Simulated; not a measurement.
```cif
data_structure
_symmetry_space_group_name_H-M 'P 1'
_symmetry_Int_Tables_number 1
_cell_length_a 3.2745
_cell_length_b 3.2745
_cell_length_c 3.1946
_cell_angle_alpha 90.000
_cell_angle_beta 90.000
_cell_angle_gamma 90.000
_cell_volume 34.25
loop_
_atom_site_label
_atom_site_type_symbol
_atom_site_fract_x
_atom_site_fract_y
_atom_site_fract_z
_atom_site_occupancy
W1 W 0.00000 0.00000 0.00000 1
W2 W 0.50000 0.50000 0.50000 1
```

Space group I4/mmm; changed on purpose from its base cell (strain +0.025 along x and y, +0.000 along z, atoms carried along); computed pressure about −16 GPa in this cell.

Theory: DFT PBE, scalar-relativistic, plane waves, PAW.

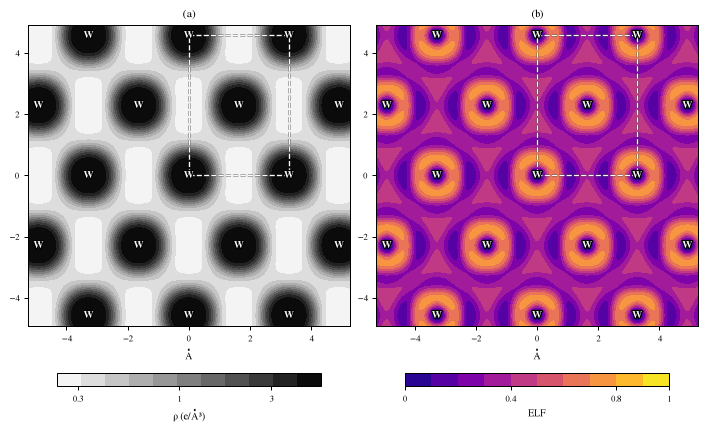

W. (a) valence charge density (pseudo); (b) ELF on the (101) plane of the conventional cell.

**What does the map show?**

Atoms in the plane: W. W–W (2.81 Å): ρ at the midpoint is about 0.38 e/Å³; the ELF is about 0.40 at the midpoint. Between the atoms the lowest density in this plane is 0.23 e/Å³. The features right at W lie inside the PAW spheres, where the map follows smoothed inner orbitals and isn't to be read closely.

**Does the calculation make it a metal, or give it a gap?**

It has no gap at the Fermi level at this level of theory.

Timing: the PBE single point behind this took 8.4 s of wall time on one thread of Arm Neoverse V1, with a peak memory of 0.39 GiB. The command was `dft run input.yaml --threads 1 --pin off --max-ram 2560MiB --backend cpu --events-out ev --progress --plain --runs-dir out`. The host was shared, and the program was a development build.
